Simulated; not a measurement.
Consider CrCl3.

Space group R-3; spin-polarised. Net moment 6.0 μB in the 8-atom cell of the calculation; other magnetic orders weren't tried. The cell comes from a database of computed structures, not from a measurement.

```
CELL_PARAMETERS angstrom
-2.99806 5.19278 0.00000
5.99611 0.00000 0.00000
0.00000 0.00000 -17.88521
ATOMIC_POSITIONS crystal
Cr 0.33333 0.66667 0.33320
Cr 0.00000 0.00000 0.66653
Cr 0.66667 0.33333 0.99986
Cr 0.33333 0.66667 0.00014
Cr 0.00000 0.00000 0.33347
Cr 0.66667 0.33333 0.66680
Cl 0.31069 0.97765 0.25866
Cl 0.64402 0.64432 0.92533
Cl 0.97735 0.31098 0.59199
Cl 0.31098 0.33363 0.40801
Cl 0.64432 0.00030 0.07467
Cl 0.97765 0.66697 0.74134
Cl 0.02235 0.33303 0.25866
Cl 0.35568 0.99970 0.92533
Cl 0.68902 0.66637 0.59199
Cl 0.66637 0.97735 0.40801
Cl 0.99970 0.64402 0.07467
Cl 0.33303 0.31069 0.74134
Cl 0.02265 0.68902 0.40801
Cl 0.35598 0.35568 0.07467
Cl 0.68931 0.02235 0.74134
Cl 0.66697 0.68931 0.25866
Cl 0.00030 0.35598 0.92533
Cl 0.33363 0.02265 0.59199
```

The calculation used DFT PBE, scalar-relativistic, plane waves, PAW.

Q: What makes up the frontier states of this crystal?

A: It is gapped, with a Kohn–Sham gap of 1.7 eV on the k-point mesh. The top of the valence band: Cr 3d (65 %) and Cl 3p (30 %) by Löwdin projection on a minimal orbital set; in space Cr about 65 % and Cl about 35 %. The bottom of the conduction band: Cr 3d (70 %) and Cl 3p (25 %) by Löwdin projection on a minimal orbital set; in space Cr about 65 % and Cl about 35 %.

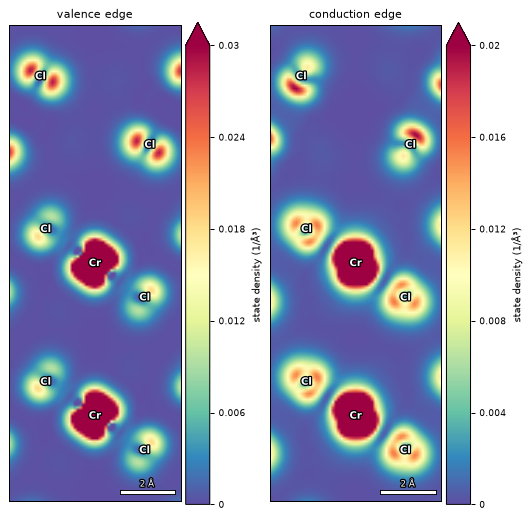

Computed densities of these states (windows −0.6 to 0.0 eV and +1.7 to +2.3 eV about the valence-band maximum) on the (100) plane of the conventional cell.

In a PAW calculation such maps are meaningful between the atoms, not at the nuclei.

The run took 80 s on 2 threads of Arm Neoverse N1, with other jobs on the host, peak memory 0.9 GiB.
